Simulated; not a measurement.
AlGaAs₂. A set of calculations on one system.

Space group R3m; the calculation finds a residual pressure of about 2 GPa at this fixed cell. The cell comes from a database of computed structures, not from a measurement.

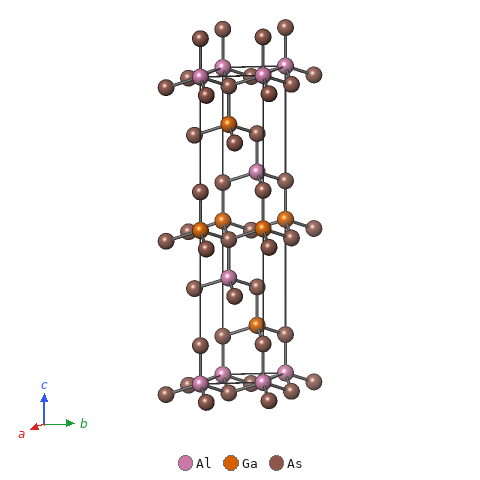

The conventional cell.

```yaml
crystal:
  lattice:
    - [4.01132, 0.00000, 0.00000]
    - [-2.00566, 3.47391, 0.00000]
    - [0.00000, 0.00000, 19.63763]
  atoms:
    - { symbol: Al, position: [0.00000, 0.00000, 0.99976] }
    - { symbol: Al, position: [0.66667, 0.33333, 0.33309] }
    - { symbol: Al, position: [0.33333, 0.66667, 0.66643] }
    - { symbol: Ga, position: [0.66667, 0.33333, 0.83346] }
    - { symbol: Ga, position: [0.00000, 0.00000, 0.50013] }
    - { symbol: Ga, position: [0.33333, 0.66667, 0.16680] }
    - { symbol: As, position: [0.66667, 0.33333, 0.45818] }
    - { symbol: As, position: [0.33333, 0.66667, 0.79151] }
    - { symbol: As, position: [0.00000, 0.00000, 0.12484] }
    - { symbol: As, position: [0.66667, 0.33333, 0.95860] }
    - { symbol: As, position: [0.00000, 0.00000, 0.62527] }
    - { symbol: As, position: [0.33333, 0.66667, 0.29194] }
```

Theory: DFT PBE, scalar-relativistic, plane waves, PAW.

Core electrons are frozen (PAW), so the maps are meaningful between the atoms, not at the nuclei.

## 1. Bonding charge

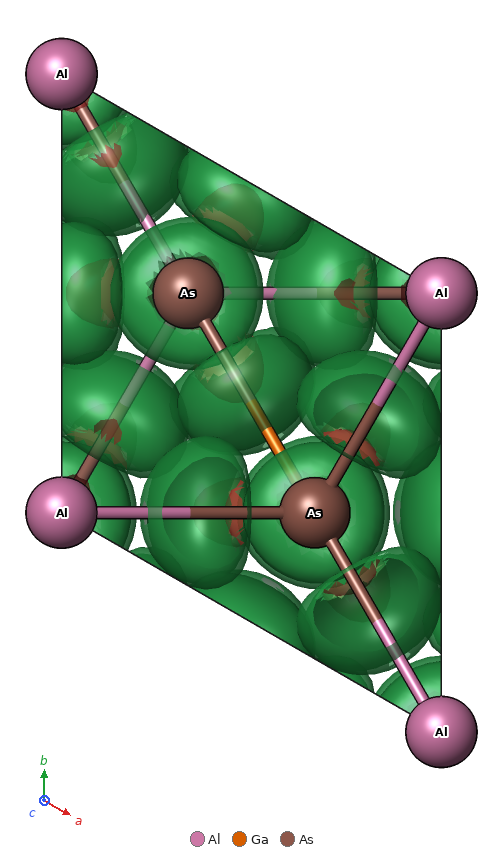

Bonding charge density, ρ(crystal) − Σ ρ(neutral atoms): green surfaces at +0.05 and red ones at −0.05 e/Å³, in the conventional cell seen along the c axis (the regions close to the nuclei are left out). Cores are masked to 0.8 Å (Al), 0.8 Å (Ga) and 0.8 Å (As).

Question: Read the map: where is density gained and where lost?

Answer: Al–As (2.45 Å): Δρ is +0.15 e/Å³ at the midpoint, with a peak of 0.15 e/Å³ 1.1 Å from As: bond charge of a polar bond.
As–Ga (2.46 Å): Δρ is +0.13 e/Å³ at the midpoint, with a peak of 0.14 e/Å³ 1.1 Å from As: bond charge of a polar bond.
Over the whole cell, outside the masked cores, the largest gain, 0.16 e/Å³, lies 1.1 Å from an arsenic nucleus and 1.4 Å from an aluminium one, and the largest loss lies at the edge of the masked core of Al.
In all about 0.26 e an atom is rearranged against the free atoms.
Bader charges: Al +1.98, Ga +0.69 and As −1.66 to −1.01 e.

## 2. States by energy

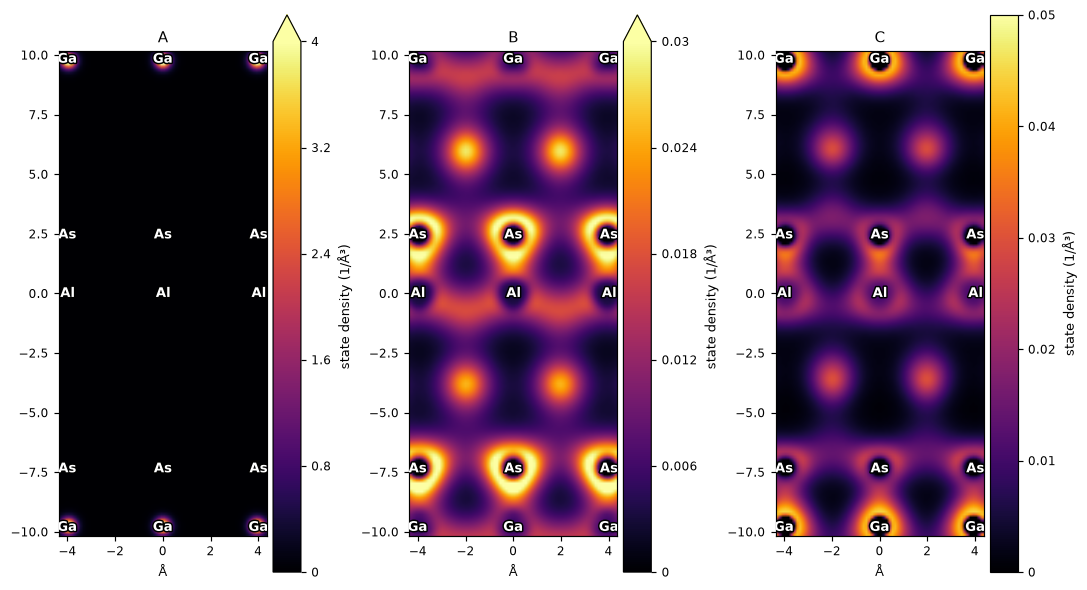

AlGaAs₂: densities of the states in three energy windows, on the (100) plane of the conventional cell.

Question: The windows, about the valence-band maximum, are −14.67 to −14.46 eV, −6.5 to −4.3 eV and −4.3 to −2.1 eV. Which panel shows which?

Answer: Panel A: −14.67 to −14.46 eV, a separate group of bands (semicore or deep states), mainly Ga 3d (over 95 %).
Panel B: −4.3 to −2.1 eV, the middle third of the upper valence band, mainly As 4p (60 %), Ga 4p (15 %) and Al 3p (15 %).
Panel C: −6.5 to −4.3 eV, the lower third of the upper valence band, mainly As 4p (50 %), Ga 4s (20 %) and Al 3s (15 %).
The characters are Löwdin shares on a minimal set of atomic orbitals.

## 3. Change of volume

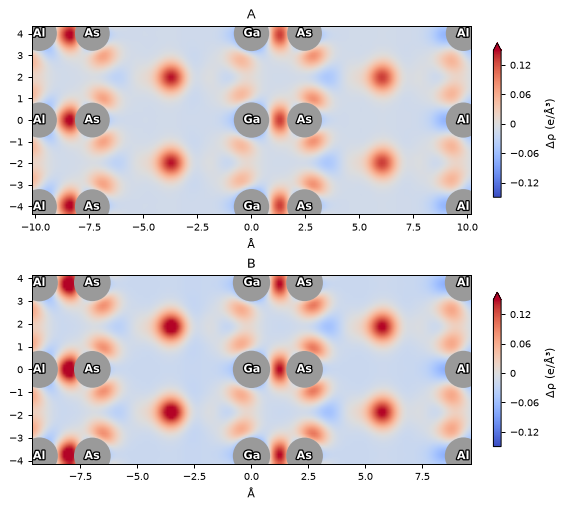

AlGaAs₂: deformation density on the (11̄0) plane of the conventional cell at two volumes, with the same fractional coordinates and one colour scale. Grey discs cover the cores.

Question: Which panel is the larger cell, by how much, and what changes?

Answer: A is the larger cell: B has 85 % of the volume of A. From A to B, Al–As goes from 2.45 to 2.32 Å, and Δρ at its midpoint from +0.15 to +0.17 e/Å³. From A to B, As–Ga goes from 2.46 to 2.33 Å, and Δρ at its midpoint from +0.13 to +0.15 e/Å³. The pressure is 2 GPa in A and 20 GPa in B. Bader charges in A: Al +1.98, Ga +0.69 and As −1.66 to −1.01 e; in B: Al +2.10, Ga +0.71 and As −1.75 to −1.05 e. The rearranged charge is 0.26 e an atom in A and 0.26 e in B.

## 4. Putting it together

Charge passes from Al (Pauling electronegativity 1.61, the largest loss an atom) to As (2.18, the largest gain), the direction that the scale predicts; the Bader charges fall short of whole formal charges, as they usually do. The two pressures give a mean stiffness −ΔP/Δln V of about 106 GPa over this range, with the atoms held at their fractional positions.

Run times: 99 s (base cell), 63 s (state densities) and 85 s (scaled cell), on 2 threads of Arm Neoverse V1 (shared host).
